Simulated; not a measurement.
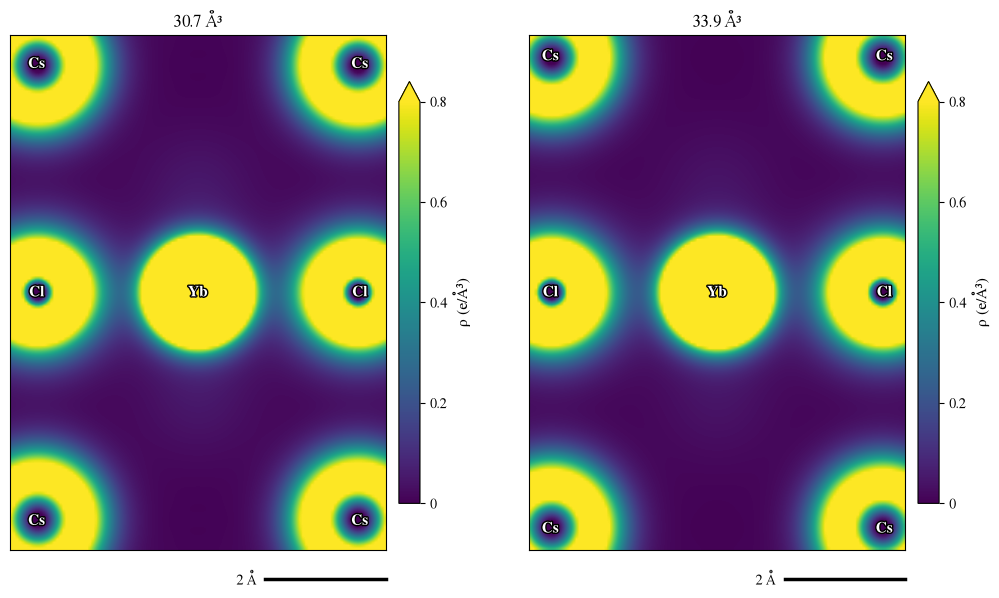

CsYbCl$_{3}$. The valence pseudo-density of cells scaled evenly to different volumes (given per atom above each panel), on the (101) plane of each (indices in the axes of the cell below), at one length scale and on one colour scale.

A structure from a database of computed crystals, not necessarily the ambient phase; no Hubbard U on the f states and no spin–orbit coupling; the program warned that a starting moment wasn't kept; spin-polarised, but the moments vanished.

All numbers below come from an electronic-structure code, Kohn-Sham DFT of a periodic cell, PBE, built-in PAW.

The largest cell:

```cif
data_structure
_symmetry_space_group_name_H-M 'P 1'
_symmetry_Int_Tables_number 1
_cell_length_a 5.5321
_cell_length_b 5.5321
_cell_length_c 5.5321
_cell_angle_alpha 90.000
_cell_angle_beta 90.000
_cell_angle_gamma 90.000
_cell_volume 169.31
loop_
_atom_site_label
_atom_site_type_symbol
_atom_site_fract_x
_atom_site_fract_y
_atom_site_fract_z
_atom_site_occupancy
Yb1 Yb 0.50000 0.50000 0.50000 1
Cs1 Cs 0.00000 0.00000 0.00000 1
Cl1 Cl 0.00000 0.50000 0.50000 1
Cl2 Cl 0.50000 0.00000 0.50000 1
Cl3 Cl 0.50000 0.50000 0.00000 1
```

| volume (Å³/atom) | Yb–Cl contact in the plane (Å) | ρ at its midpoint (e/Å³) | pressure (GPa) | gap on the mesh (eV) | 
| --- | --- | --- | --- | --- |
| 30.67 | 2.676 | 0.280 | 2.0 | 0.83 | 
| 31.95 | 2.713 | ? | ? | ? | 
| 33.86 | 2.766 | 0.234 | −0.6 | 0.58 | 

**Estimate the missing row, and compare with the calculation.**

Over the known rows ln ρ falls by 1.99 per Å of Yb–Cl distance (the line through the two), which gives 0.260 e/Å³ at 2.713 Å; the calculation gives 0.260 e/Å³. For the pressure, a straight line in volume between the neighbouring rows gives 1.0 GPa; the calculation gives 0.7. For the gap on the mesh, a straight line in volume between the neighbouring rows gives 0.73 eV; the calculation gives 0.71.

Run times: 3 timed runs behind this (PBE single point; inputs of 5 atoms) took 5.8 to 7.3 s of wall time each, on 2 threads of Arm Neoverse V2. Launch command: `dft run input.yaml --threads 2 --pin off --max-ram 5120MiB --backend cpu --events-out ev --progress --plain --runs-dir out`. The hosts were shared, so the times are rough. The program was a development build.
